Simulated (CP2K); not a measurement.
## Te: 6 runs along one coordinate

System: Te (1 atom in the cell).
Method: Kohn-Sham DFT of a periodic cell, PBEsol, GTH-PBE with UZH-TZVP basis, no spin polarisation (CP2K 2026.2).

The 6 runs differ only in the geometry, by an even scaling of the cell at fixed fractional positions. The structure derives from a Materials Project entry.

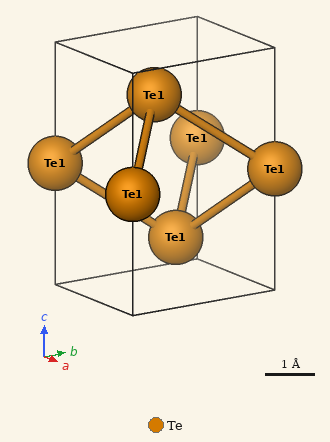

Figure 1. The structure of run 4 (ball-and-stick view of the cell 3 times as large as that of the calculation, set on its symmetry axes, seen slightly off an axis; atoms are numbered from 1 in the order of the input). An atom can appear more than once, as a periodic image.

## Input of run 4
```
&GLOBAL
  PROJECT te_eos
  RUN_TYPE ENERGY_FORCE
  PRINT_LEVEL LOW
&END GLOBAL
&FORCE_EVAL
  METHOD QS
  STRESS_TENSOR ANALYTICAL
  &DFT
    BASIS_SET_FILE_NAME BASIS_MOLOPT_UZH
    POTENTIAL_FILE_NAME POTENTIAL_UZH
    WFN_RESTART_FILE_NAME previous-RESTART.kp
    &MGRID
      CUTOFF 450
      REL_CUTOFF 60
      NGRIDS 5
    &END MGRID
    &QS
      METHOD GPW
      EPS_DEFAULT 1.0E-10
    &END QS
    &KPOINTS
      SCHEME MONKHORST-PACK 9 9 9
      GAMMA_CENTERED T
      SYMMETRY T
      SYMMETRY_BACKEND SPGLIB
    &END KPOINTS
    &SCF
      SCF_GUESS RESTART
      EPS_SCF 1.0E-6
      MAX_SCF 100
      ADDED_MOS 8
      CHOLESKY OFF
      EPS_EIGVAL 1.0E-7
      &DIAGONALIZATION ON
        ALGORITHM STANDARD
      &END DIAGONALIZATION
      &MIXING ON
        METHOD BROYDEN_MIXING
        ALPHA 0.4
        BETA 1.5
        NBUFFER 8
      &END MIXING
      &SMEAR ON
        METHOD FERMI_DIRAC
        ELECTRONIC_TEMPERATURE [K] 580.226
      &END SMEAR
    &END SCF
    &XC
      &XC_FUNCTIONAL
        &GGA_X_PBE_SOL
        &END GGA_X_PBE_SOL
        &GGA_C_PBE_SOL
        &END GGA_C_PBE_SOL
      &END XC_FUNCTIONAL
    &END XC
    &PRINT
      &KPOINTS ON
      &END KPOINTS
      &MULLIKEN ON
      &END MULLIKEN
      &MO ON
        ENERGIES T
        OCCUPATION_NUMBERS T
        &EACH
          QS_SCF 0
        &END EACH
        ADD_LAST NUMERIC
      &END MO
    &END PRINT
  &END DFT
  &SUBSYS
    &CELL
      A 3.1750797613 0.0000000000 0.0000000000
      B -0.2187603501 3.1675345933 0.0000000000
      C -0.2187603502 -0.2343897531 3.1588505573
      PERIODIC XYZ
    &END CELL
    &COORD
      SCALED
      Te  0.5000000000 0.5000000000 0.5000000000
    &END COORD
    &KIND Te
      BASIS_SET TZVP-MOLOPT-PBE-GTH-q6
      POTENTIAL GTH-PBE-q6
    &END KIND
    &PRINT
      &ATOMIC_COORDINATES ON
      &END ATOMIC_COORDINATES
      &CELL ON
      &END CELL
    &END PRINT
  &END SUBSYS
  &PRINT
    &FORCES ON
    &END FORCES
    &STRESS_TENSOR ON
    &END STRESS_TENSOR
  &END PRINT
&END FORCE_EVAL
```

Command:
```bash
OMP_NUM_THREADS=1 cp2k.psmp -i te_eos.inp -o te_eos.out
```

Run 3 differs from it as follows:
```diff
-      A 3.1750797613 0.0000000000 0.0000000000
-      B -0.2187603501 3.1675345933 0.0000000000
-      C -0.2187603502 -0.2343897531 3.1588505573
+      A 3.1330207725 0.0000000000 0.0000000000
+      B -0.2158625208 3.1255755522 0.0000000000
+      C -0.2158625209 -0.2312848875 3.1170065501
```

## Results, with one run withheld

```csv
run,volume per atom (Å³),"free energy per atom, from the lowest run given (meV)",pressure (GPa)
1,29.277,49.86,6.26
2,29.900,28.82,4.60
3,30.523,?,?
4,31.769,0.02,0.56
5,32.392,0.00,−0.52
6,33.015,3.95,−1.49
```

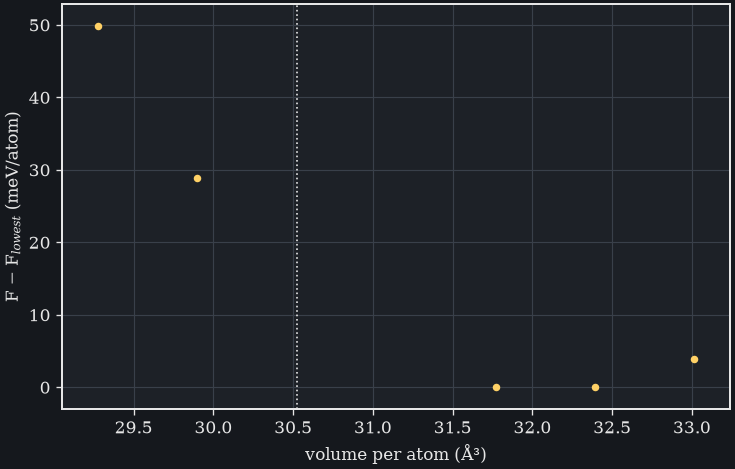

Figure 2. Free energy per atom of the runs given; the dotted line marks run 3.

Estimate the energy of run 3 from the others.

A cubic polynomial in V^(−2/3) (the Birch–Murnaghan form), fitted to the 5 runs given, misses them by at most 0.01 meV per atom. With x = V^(−2/3) − 0.10087 Å⁻², it reads F = 3.7712 + 4703.2 x + 1.2956e+06 x² + 3.1676e+06 x³ (meV per atom). At run 3 it gives 13.91 meV per atom, and the run itself gives 13.90. The slope of the fit gives a pressure −dF/dV of 3.10 GPa there, and the run prints 3.10 GPa. The fit has its minimum at 32.082 Å³ per atom, where V d²F/dV² gives 55.7 GPa. Cell shape and fractional positions are held, so this is the stiffness under even scaling; the relaxed bulk modulus wasn't computed.

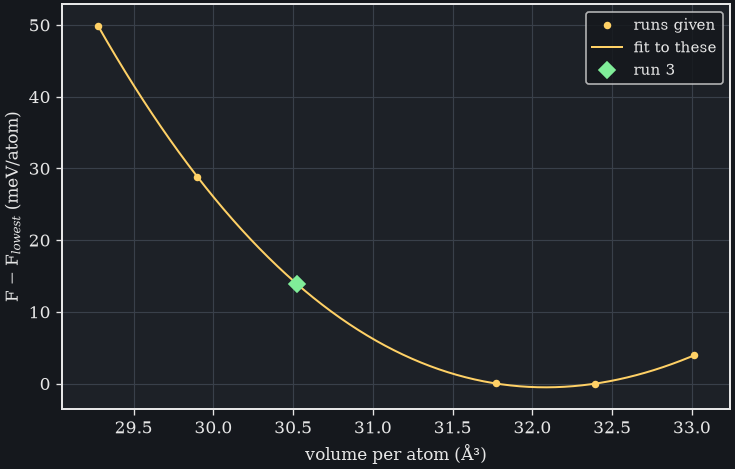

Figure 3. The fit and the withheld run.

## Some lines of the output (run 3)
```
[...]
 MO| Band gap:            0.037494 a.u.          1.020272 eV
 MO| Band gap:            0.057542 a.u.          1.565799 eV
 MO| Band gap:            0.147612 a.u.          4.016735 eV
 MO| Band gap:            0.247717 a.u.          6.740719 eV
 MO| Band gap:            0.293106 a.u.          7.975825 eV
 MO| Band gap:            0.261768 a.u.          7.123065 eV
 MO| Band gap:            0.161568 a.u.          4.396492 eV
 MO| Band gap:            0.062834 a.u.          1.709791 eV
 MO| Band gap:            0.028835 a.u.          0.784654 eV
 MO| Band gap:            0.022433 a.u.          0.610426 eV
 MO| Band gap:            0.095764 a.u.          2.605866 eV
 MO| Band gap:            0.195451 a.u.          5.318487 eV
 MO| Band gap:            0.260514 a.u.          7.088950 eV
 MO| Band gap:            0.215049 a.u.          5.851791 eV
```

Cost: 6 timed runs behind this (PBEsol single point) took 4.6 to 4.9 s of wall time each (median 4.6 s), on one thread of Arm Neoverse V2. The hosts were shared with other jobs.
